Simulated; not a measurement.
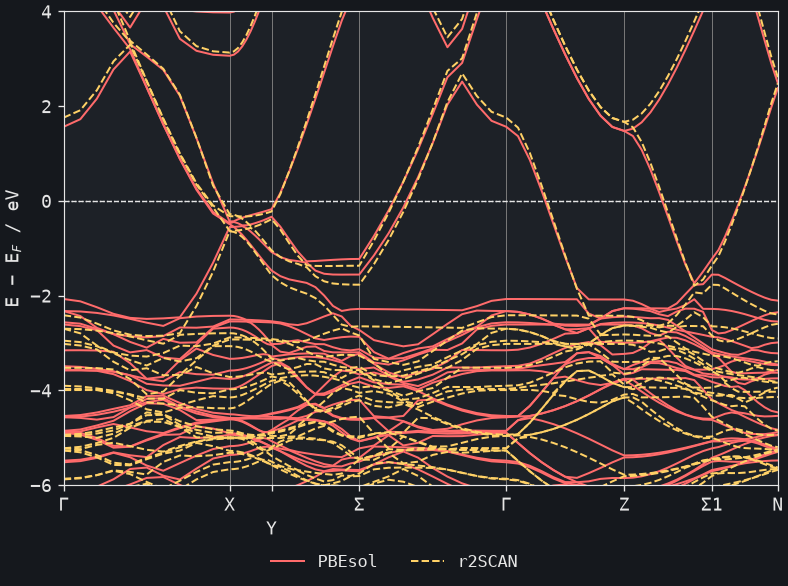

Band structures of AuAg3, space group I4/mmm, 4 atoms in the primitive cell (a = 4.119 Å, c = 8.195 Å (tetragonal axes)), by two methods on the same cell. Each is counted from its own Fermi level.

### What changes from one method to the other?

Both give a metal. Levels within 1 eV of the Fermi level in either run differ by 0.08 eV on average and by 0.15 eV at most (at X). Filled levels 1 to 5 eV under it lie 0.36 eV higher on average in PBEsol than in r2SCAN.

Settings. PBEsol: all-electron LAPW, no spin polarisation, no spin-orbit coupling, 9×9×9 k mesh, Fermi-Dirac smearing of 0.05 eV. r2SCAN: all-electron LAPW, no spin polarisation, no spin-orbit coupling, 9×9×9 k mesh, Fermi-Dirac smearing of 0.05 eV.

In reduced coordinates of the cell that was run, X is (0.5, −0.5, 0), Y is (0.5, −0.5, 0.126), Σ is (0.313, −0.313, 0.313), Z is (0.5, 0.5, −0.5), Σ1 is (0.687, 0.313, −0.313) and N is (0.5, 0, 0). The cell is at −0 GPa in r2SCAN and −5 GPa in PBEsol. Spin-orbit coupling is left out, which matters for Au. The cell comes from a database of computed structures, and whether it is the stable form of this composition wasn't checked.

Wall time of the runs with 4 atoms in the input: PBEsol band structure, 65 s; r2SCAN band structure, 75 s. They ran on 2 threads of Arm Neoverse V1. Launch command: `dft run input.yaml --threads 2 --pin off --max-ram 8192MiB --backend cpu --events-out ev --progress --plain --runs-dir out`. This isn't a like-for-like benchmark. The hosts were shared, and the program was a development build.
